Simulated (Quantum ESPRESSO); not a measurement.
# Relaxation of cell and atoms of TiCo (part 1 of 2)

The run: relaxation of cell and atoms of TiCo (Pm-3m, 2 atoms in the cell). Method and program: Kohn-Sham DFT of a periodic cell, PBEsol, PseudoDojo 0.4.1 SR PBEsol standard, spin-polarised (Quantum ESPRESSO 7.5).

The structure derives from a Materials Project entry.

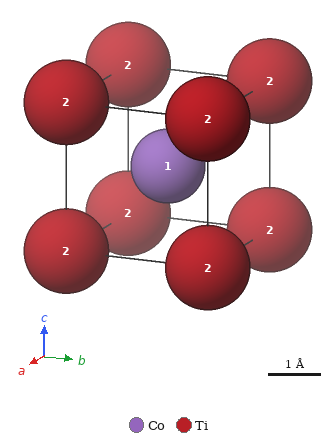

Figure 1. The input geometry (spheres-only view of the cell of the calculation, seen slightly off an axis; atoms are numbered from 1 in the order of the input). An atom can appear more than once, as a periodic image.

### Key numbers

```tsv
quantity	value
outcome	converged
space group (tolerance 0.01 Å)	Pm-3m (221)
electrons treated	29
free energy	−5773.1569 eV
Fermi energy	17.737 eV
gap on the k-point mesh	none (metallic)
net moment of the cell	0.59 μB
integrated absolute moment	0.72 μB
pressure	−0.02 GPa
final volume	25.36 Å³
largest force (length of the vector) at the end	under 0.001 eV/Å
final cell	a = 2.938 Å, b = 2.938 Å, c = 2.938 Å, α = 90.00°, β = 90.00°, γ = 90.00°
hardware	2 threads of Arm Neoverse V1, 24 GiB of memory available, shared host
wall time	3.5 min (CPU time 7.1 min)
peak memory	0.22 GiB
```

### Input
```
&CONTROL
  calculation = 'vc-relax'
  prefix = 'pwscf'
  outdir = './tmp'
  pseudo_dir = './pseudo'
  tprnfor = .true.
  tstress = .true.
  disk_io = 'low'
  nstep = 40
  forc_conv_thr = 0.0004
  etot_conv_thr = 1d-05
/
&SYSTEM
  ibrav = 0
  nat = 2
  ntyp = 2
  ecutwfc = 96
  nbnd = 25
  occupations = 'smearing'
  smearing = 'fd'
  degauss = 0.00367493
  nspin = 2
  starting_magnetization(1) = 0.1176
  starting_magnetization(2) = 0.0833
/
&ELECTRONS
  conv_thr = 4d-10
  electron_maxstep = 120
  mixing_beta = 0.3
/
&IONS
  ion_dynamics = 'bfgs'
/
&CELL
  cell_dynamics = 'bfgs'
  press = 0
  press_conv_thr = 0.3
/
ATOMIC_SPECIES
Co    58.9332 Co.upf
Ti    47.8670 Ti.upf
CELL_PARAMETERS angstrom
   2.9861109900    0.0000000000    0.0000000000
   0.0000000000    2.9861109900    0.0000000000
   0.0000000000    0.0000000000    2.9861109900
ATOMIC_POSITIONS crystal
Co     0.5000000000    0.5000000000    0.5000000000
Ti     0.0000000000    0.0000000000    0.0000000000
K_POINTS automatic
9 9 9 0 0 0
```

Command:
```bash
OMP_NUM_THREADS=1 mpirun -n 2 pw.x -nk 2 -in pw.in > pw.out
```

### Log
```
This program is part of the open-source Quantum ESPRESSO suite
     for quantum simulation of materials; please cite
         "P. Giannozzi et al., J. Phys.:Condens. Matter 21 395502 (2009);
         "P. Giannozzi et al., J. Phys.:Condens. Matter 29 465901 (2017);
         "P. Giannozzi et al., J. Chem. Phys. 152 154105 (2020);
          URL
     in publications or presentations arising from this work. More details at

     Message from routine setup:
     using ibrav=0 with symmetry is DISCOURAGED, use correct ibrav instead

     K-points division:     npool     =       2
     Subspace diagonalization in iterative solution of the eigenvalue problem:
     a serial algorithm will be used

     G-vector sticks info
     --------------------
     sticks:   dense  smooth     PW     G-vecs:    dense   smooth      PW
     Sum         973     973    293                22887    22887    3743

     Using Slab Decomposition

     bravais-lattice index     =            0
     lattice parameter (alat)  =       5.6429  a.u.
     unit-cell volume          =     179.6861 (a.u.)^3
     number of atoms/cell      =            2
     number of atomic types    =            2
     number of electrons       =        29.00
     number of Kohn-Sham states=           25
     kinetic-energy cutoff     =      96.0000  Ry
     charge density cutoff     =     384.0000  Ry
     scf convergence threshold =      4.0E-10
     mixing beta               =       0.3000
     number of iterations used =            8  plain     mixing
     energy convergence thresh.=      1.0E-05
     force convergence thresh. =      4.0E-04
     press convergence thresh. =      3.0E-01
     Exchange-correlation= PBESOL
                           (   1   4  10   8   0   0   0)
     nstep                     =           40

     celldm(1)=   5.642932  celldm(2)=   0.000000  celldm(3)=   0.000000
     celldm(4)=   0.000000  celldm(5)=   0.000000  celldm(6)=   0.000000

     crystal axes: (cart. coord. in units of alat)
               a(1) = (   1.000000   0.000000   0.000000 )
               a(2) = (   0.000000   1.000000   0.000000 )
               a(3) = (   0.000000   0.000000   1.000000 )

     reciprocal axes: (cart. coord. in units 2 pi/alat)
               b(1) = (  1.000000  0.000000  0.000000 )
               b(2) = (  0.000000  1.000000  0.000000 )
               b(3) = (  0.000000  0.000000  1.000000 )

     PseudoPot. # 1 for Co read from file:
     Co.upf
     Pseudo is Norm-conserving + core correction, Zval = 17.0
     Generated using ONCVPSP code by D. R. Hamann
     Using radial grid of 1388 points,  6 beta functions with:
                l(1) =   0
                l(2) =   0
                l(3) =   1
                l(4) =   1
                l(5) =   2
                l(6) =   2

     PseudoPot. # 2 for Ti read from file:
     Ti.upf
     Pseudo is Norm-conserving + core correction, Zval = 12.0
     Generated using ONCVPSP code by D. R. Hamann
     Using radial grid of 1586 points,  6 beta functions with:
                l(1) =   0
                l(2) =   0
                l(3) =   1
                l(4) =   1
                l(5) =   2
                l(6) =   2

     atomic species   valence    mass     pseudopotential
     Co               17.00    58.93320     Co( 1.00)
     Ti               12.00    47.86700     Ti( 1.00)

     Starting magnetic structure
     atomic species   magnetization
     Co              0.118
     Ti              0.083

     48 Sym. Ops., with inversion, found

   Cartesian axes

     site n.     atom                  positions (alat units)
         1        Co     tau(   1) = (   0.5000000   0.5000000   0.5000000  )
         2        Ti     tau(   2) = (   0.0000000   0.0000000   0.0000000  )

     number of k points=    35  Fermi-Dirac smearing, width (Ry)=  0.0037
                       cart. coord. in units 2pi/alat
        k(    1) = (   0.0000000   0.0000000   0.0000000), wk =   0.0013717
        k(    2) = (   0.0000000   0.0000000   0.1111111), wk =   0.0082305
        k(    3) = (   0.0000000   0.0000000   0.2222222), wk =   0.0082305
        k(    4) = (   0.0000000   0.0000000   0.3333333), wk =   0.0082305
        k(    5) = (   0.0000000   0.0000000   0.4444444), wk =   0.0082305
        k(    6) = (   0.0000000   0.1111111   0.1111111), wk =   0.0164609
        k(    7) = (   0.0000000   0.1111111   0.2222222), wk =   0.0329218
        k(    8) = (   0.0000000   0.1111111   0.3333333), wk =   0.0329218
        k(    9) = (   0.0000000   0.1111111   0.4444444), wk =   0.0329218
        k(   10) = (   0.0000000   0.2222222   0.2222222), wk =   0.0164609
        k(   11) = (   0.0000000   0.2222222   0.3333333), wk =   0.0329218
        k(   12) = (   0.0000000   0.2222222   0.4444444), wk =   0.0329218
        k(   13) = (   0.0000000   0.3333333   0.3333333), wk =   0.0164609
        k(   14) = (   0.0000000   0.3333333   0.4444444), wk =   0.0329218
        k(   15) = (   0.0000000   0.4444444   0.4444444), wk =   0.0164609
        k(   16) = (   0.1111111   0.1111111   0.1111111), wk =   0.0109739
        k(   17) = (   0.1111111   0.1111111   0.2222222), wk =   0.0329218
        k(   18) = (   0.1111111   0.1111111   0.3333333), wk =   0.0329218
        k(   19) = (   0.1111111   0.1111111   0.4444444), wk =   0.0329218
        k(   20) = (   0.1111111   0.2222222   0.2222222), wk =   0.0329218
        k(   21) = (   0.1111111   0.2222222   0.3333333), wk =   0.0658436
        k(   22) = (   0.1111111   0.2222222   0.4444444), wk =   0.0658436
        k(   23) = (   0.1111111   0.3333333   0.3333333), wk =   0.0329218
        k(   24) = (   0.1111111   0.3333333   0.4444444), wk =   0.0658436
        k(   25) = (   0.1111111   0.4444444   0.4444444), wk =   0.0329218
        k(   26) = (   0.2222222   0.2222222   0.2222222), wk =   0.0109739
        k(   27) = (   0.2222222   0.2222222   0.3333333), wk =   0.0329218
        k(   28) = (   0.2222222   0.2222222   0.4444444), wk =   0.0329218
        k(   29) = (   0.2222222   0.3333333   0.3333333), wk =   0.0329218
        k(   30) = (   0.2222222   0.3333333   0.4444444), wk =   0.0658436
        k(   31) = (   0.2222222   0.4444444   0.4444444), wk =   0.0329218
        k(   32) = (   0.3333333   0.3333333   0.3333333), wk =   0.0109739
        k(   33) = (   0.3333333   0.3333333   0.4444444), wk =   0.0329218
        k(   34) = (   0.3333333   0.4444444   0.4444444), wk =   0.0329218
        k(   35) = (   0.4444444   0.4444444   0.4444444), wk =   0.0109739

     Dense  grid:    22887 G-vectors     FFT dimensions: (  36,  36,  36)

     Generating pointlists ...
     new r_m :   0.3572 (alat units)  2.0159 (a.u.) for type    1
     new r_m :   0.3572 (alat units)  2.0159 (a.u.) for type    2

     Initial potential from superposition of free atoms

     starting charge      28.9983, renormalised to      29.0000
     Starting wfcs are   20 randomized atomic wfcs +    5 random wfcs

     Self-consistent Calculation

     iteration #  1     ecut=    96.00 Ry     beta= 0.30
     Davidson diagonalization with overlap
     ethr =  1.00E-02,  avg # of iterations =  3.3

     total energy              =    -424.06350085 Ry
     estimated scf accuracy    <       0.73064759 Ry

     total magnetization       =     0.86 Bohr mag/cell
     absolute magnetization    =     0.86 Bohr mag/cell

     iteration #  2     ecut=    96.00 Ry     beta= 0.30
     Davidson diagonalization with overlap
     ethr =  2.52E-03,  avg # of iterations =  1.5

     total energy              =    -423.62868609 Ry
     estimated scf accuracy    <      10.35446528 Ry

     total magnetization       =     1.20 Bohr mag/cell
     absolute magnetization    =     1.24 Bohr mag/cell

     iteration #  3     ecut=    96.00 Ry     beta= 0.30
     Davidson diagonalization with overlap
     ethr =  2.52E-03,  avg # of iterations =  1.4

     total energy              =    -424.28661982 Ry
     estimated scf accuracy    <       0.18632758 Ry

     total magnetization       =     0.90 Bohr mag/cell
     absolute magnetization    =     0.92 Bohr mag/cell

     iteration #  4     ecut=    96.00 Ry     beta= 0.30
     Davidson diagonalization with overlap
     ethr =  6.43E-04,  avg # of iterations =  1.1

     total energy              =    -424.31761083 Ry
     estimated scf accuracy    <       0.08142079 Ry

     total magnetization       =     0.88 Bohr mag/cell
     absolute magnetization    =     0.97 Bohr mag/cell

     iteration #  5     ecut=    96.00 Ry     beta= 0.30
     Davidson diagonalization with overlap
     ethr =  2.81E-04,  avg # of iterations =  1.1

     total energy              =    -424.31586769 Ry
     estimated scf accuracy    <       0.03340426 Ry

     total magnetization       =     0.87 Bohr mag/cell
     absolute magnetization    =     0.96 Bohr mag/cell

     iteration #  6     ecut=    96.00 Ry     beta= 0.30
     Davidson diagonalization with overlap
     ethr =  1.15E-04,  avg # of iterations =  1.1

     total energy              =    -424.31652736 Ry
     estimated scf accuracy    <       0.00857589 Ry

     total magnetization       =     0.80 Bohr mag/cell
     absolute magnetization    =     0.92 Bohr mag/cell

     iteration #  7     ecut=    96.00 Ry     beta= 0.30
     Davidson diagonalization with overlap
     ethr =  2.96E-05,  avg # of iterations =  1.1

     total energy              =    -424.31675366 Ry
     estimated scf accuracy    <       0.00120781 Ry

     total magnetization       =     0.76 Bohr mag/cell
     absolute magnetization    =     0.90 Bohr mag/cell

     iteration #  8     ecut=    96.00 Ry     beta= 0.30
     Davidson diagonalization with overlap
     ethr =  4.16E-06,  avg # of iterations =  1.4

     total energy              =    -424.31662760 Ry
     estimated scf accuracy    <       0.00132057 Ry

     total magnetization       =     0.76 Bohr mag/cell
     absolute magnetization    =     0.90 Bohr mag/cell

     iteration #  9     ecut=    96.00 Ry     beta= 0.30
     Davidson diagonalization with overlap
     ethr =  4.16E-06,  avg # of iterations =  1.0

     total energy              =    -424.31671840 Ry
     estimated scf accuracy    <       0.00000787 Ry

     total magnetization       =     0.72 Bohr mag/cell
     absolute magnetization    =     0.89 Bohr mag/cell

     iteration # 10     ecut=    96.00 Ry     beta= 0.30
     Davidson diagonalization with overlap
     ethr =  2.71E-08,  avg # of iterations =  2.0

     total energy              =    -424.31672332 Ry
     estimated scf accuracy    <       0.00000561 Ry

     total magnetization       =     0.71 Bohr mag/cell
     absolute magnetization    =     0.89 Bohr mag/cell

[... 50 further cycles ...]
     iteration #  9     ecut=    96.00 Ry     beta= 0.30
     Davidson diagonalization with overlap
     ethr =  8.97E-07,  avg # of iterations =  1.2

     total energy              =    -424.31905897 Ry
     estimated scf accuracy    <       0.00079906 Ry

     total magnetization       =     0.50 Bohr mag/cell
     absolute magnetization    =     0.59 Bohr mag/cell

     iteration # 10     ecut=    96.00 Ry     beta= 0.30
     Davidson diagonalization with overlap
     ethr =  8.97E-07,  avg # of iterations =  1.1

     total energy              =    -424.31903174 Ry
     estimated scf accuracy    <       0.00002061 Ry

     total magnetization       =     0.53 Bohr mag/cell
     absolute magnetization    =     0.63 Bohr mag/cell

     iteration # 11     ecut=    96.00 Ry     beta= 0.30
     Davidson diagonalization with overlap
     ethr =  7.11E-08,  avg # of iterations =  2.0

     total energy              =    -424.31920378 Ry
     estimated scf accuracy    <       0.00000638 Ry

     total magnetization       =     0.59 Bohr mag/cell
     absolute magnetization    =     0.71 Bohr mag/cell

     iteration # 12     ecut=    96.00 Ry     beta= 0.30
     Davidson diagonalization with overlap
     ethr =  2.20E-08,  avg # of iterations =  1.5

     total energy              =    -424.31920617 Ry
     estimated scf accuracy    <       0.00000089 Ry

     total magnetization       =     0.59 Bohr mag/cell
     absolute magnetization    =     0.72 Bohr mag/cell

     iteration # 13     ecut=    96.00 Ry     beta= 0.30
     Davidson diagonalization with overlap
     ethr =  3.07E-09,  avg # of iterations =  2.0

     total energy              =    -424.31920760 Ry
     estimated scf accuracy    <       0.00000036 Ry

     total magnetization       =     0.59 Bohr mag/cell
     absolute magnetization    =     0.72 Bohr mag/cell

     iteration # 14     ecut=    96.00 Ry     beta= 0.30
     Davidson diagonalization with overlap
     ethr =  1.25E-09,  avg # of iterations =  1.0

     total energy              =    -424.31920772 Ry
     estimated scf accuracy    <       0.00000003 Ry

     total magnetization       =     0.59 Bohr mag/cell
     absolute magnetization    =     0.72 Bohr mag/cell

     iteration # 15     ecut=    96.00 Ry     beta= 0.30
     Davidson diagonalization with overlap
     ethr =  8.76E-11,  avg # of iterations =  2.0

     total energy              =    -424.31920774 Ry
     estimated scf accuracy    <          1.0E-09 Ry

     total magnetization       =     0.59 Bohr mag/cell
     absolute magnetization    =     0.72 Bohr mag/cell

     iteration # 16     ecut=    96.00 Ry     beta= 0.30
     Davidson diagonalization with overlap
     ethr =  3.50E-12,  avg # of iterations =  2.1

     total energy              =    -424.31920776 Ry
     estimated scf accuracy    <          2.8E-09 Ry

     total magnetization       =     0.59 Bohr mag/cell
     absolute magnetization    =     0.72 Bohr mag/cell

     iteration # 17     ecut=    96.00 Ry     beta= 0.30
     Davidson diagonalization with overlap
     ethr =  3.50E-12,  avg # of iterations =  2.0

     total energy              =    -424.31920777 Ry
     estimated scf accuracy    <          4.3E-10 Ry

     total magnetization       =     0.59 Bohr mag/cell
     absolute magnetization    =     0.72 Bohr mag/cell

     iteration # 18     ecut=    96.00 Ry     beta= 0.30
     Davidson diagonalization with overlap
     ethr =  1.47E-12,  avg # of iterations =  1.0

     Magnetic moment per site  (integrated on atomic sphere of radius R)
     atom   1 (R=0.352)  charge= 15.8479  magn=  0.6467
     atom   2 (R=0.352)  charge=  9.9859  magn= -0.0193

     End of self-consistent calculation

 ------ SPIN UP ------------

          k = 0.0000 0.0000 0.0000 (  2721 PWs)   bands (ev):

   -77.5084 -40.9352 -40.9352 -40.9352 -39.0942 -15.2957 -15.2957 -15.2957
     9.7884  13.3993  13.3993  15.9115  15.9115  15.9115  18.3331  18.3331
    20.6181  20.6181  20.6181  26.9365  26.9365  26.9365  33.6329  33.6329
    38.0402

          k = 0.0000 0.0000 0.1129 (  2733 PWs)   bands (ev):

   -77.5081 -40.9404 -40.9349 -40.9349 -39.0875 -15.3392 -15.2927 -15.2927
    10.0432  13.5071  13.5186  15.8931  15.8931  15.9550  18.2085  18.3797
    20.2681  20.2681  20.5628  25.8480  27.5357  27.5357  33.4749  34.2651
    38.4360

          k = 0.0000 0.0000 0.2259 (  2725 PWs)   bands (ev):

   -77.5076 -40.9534 -40.9341 -40.9341 -39.0707 -15.4483 -15.2853 -15.2853
    10.7711  13.8078  13.8120  15.8533  15.8533  16.0701  17.8585  18.4216
    19.5343  19.5343  20.4176  23.8868  29.0214  29.0214  33.0534  34.7960
    37.5691

          k = 0.0000 0.0000 0.3388 (  2741 PWs)   bands (ev):

   -77.5069 -40.9681 -40.9332 -40.9332 -39.0516 -15.5704 -15.2768 -15.2768
    11.8553  14.0661  14.2454  15.8218  15.8218  16.2110  17.3691  18.1354
    18.8479  18.8479  20.2424  22.4248  30.9739  30.9739  32.5625  34.8818
    37.0248

          k = 0.0000 0.0000 0.4518 (  2726 PWs)   bands (ev):

   -77.5065 -40.9775 -40.9326 -40.9326 -39.0392 -15.6491 -15.2712 -15.2712
    13.0243  13.9729  14.6274  15.8115  15.8115  16.3100  16.9479  17.5165
    18.4473  18.4473  20.1209  21.9134  32.2484  33.1530  33.1530  34.9257
    35.4811

          k = 0.0000 0.1129 0.1129 (  2727 PWs)   bands (ev):

   -77.5079 -40.9414 -40.9383 -40.9346 -39.0814 -15.3396 -15.3318 -15.2897
    10.2904  13.6064  13.6387  15.7997  15.8614  16.0485  18.2027  18.3517
    19.9145  19.9608  20.5720  26.0686  26.7053  28.0520  33.6934  34.8004
    37.8785

          k = 0.0000 0.1129 0.2259 (  2724 PWs)   bands (ev):

   -77.5074 -40.9528 -40.9382 -40.9338 -39.0658 -15.4438 -15.3267 -15.2819
    10.9933  13.8610  13.9518  15.7093  15.7886  16.1318  17.9644  18.3901
    19.2261  19.4078  20.4679  24.2384  27.7682  29.3925  33.4104  35.6861
    36.7223

          k = 0.0000 0.1129 0.3388 (  2726 PWs)   bands (ev):

   -77.5067 -40.9666 -40.9369 -40.9329 -39.0482 -15.5644 -15.3168 -15.2730
    12.0270  14.1168  14.3352  15.6736  15.7259  16.1362  17.5941  18.0009
    18.8454  18.9594  20.2977  22.6162  29.2904  31.2230  32.9440  35.2314
    36.4033

          k = 0.0000 0.1129 0.4518 (  2721 PWs)   bands (ev):

   -77.5063 -40.9756 -40.9361 -40.9323 -39.0368 -15.6420 -15.3104 -15.2672
    13.1098  14.0273  14.6560  15.6911  15.7393  16.0757  17.2863  17.3746
    18.6584  18.7497  20.1676  21.9232  30.6146  32.6335  33.2938  33.9380
    35.6937

          k = 0.0000 0.2259 0.2259 (  2716 PWs)   bands (ev):

   -77.5068 -40.9534 -40.9461 -40.9331 -39.0536 -15.4405 -15.4225 -15.2733
    11.6086  13.9783  14.3210  15.5130  15.6641  16.0850  18.0774  18.4153
    18.6343  19.2507  20.4864  24.2928  26.5345  30.4198  33.0910  35.1785
    37.1523

          k = 0.0000 0.2259 0.3388 (  2728 PWs)   bands (ev):

   -77.5062 -40.9630 -40.9462 -40.9322 -39.0397 -15.5491 -15.4173 -15.2634
    12.4500  14.0558  14.7492  15.3986  15.6469  15.8749  17.8471  18.0742
    18.7406  19.2601  20.3962  22.8824  27.3229  31.9129  31.9343  34.2637
    36.2749

          k = 0.0000 0.2259 0.4518 (  2728 PWs)   bands (ev):

   -77.5057 -40.9707 -40.9448 -40.9316 -39.0306 -15.6241 -15.4088 -15.2570
    13.1960  13.9587  14.9713  15.4068  15.6374  15.9868  17.2269  17.9705
    18.9060  19.3621  20.2728  21.8960  28.5441  30.5371  33.5829  33.7407
    35.7776

          k = 0.0000 0.3388 0.3388 (  2706 PWs)   bands (ev):

   -77.5055 -40.9605 -40.9551 -40.9314 -39.0300 -15.5377 -15.5239 -15.2526
    12.8728  13.9085  15.1853  15.3238  15.5289  15.8504  17.8607  18.4880
    18.5898  19.6359  20.4321  22.4748  26.5896  30.1735  32.8872  34.0471
    35.2431

          k = 0.0000 0.3388 0.4518 (  2705 PWs)   bands (ev):
```
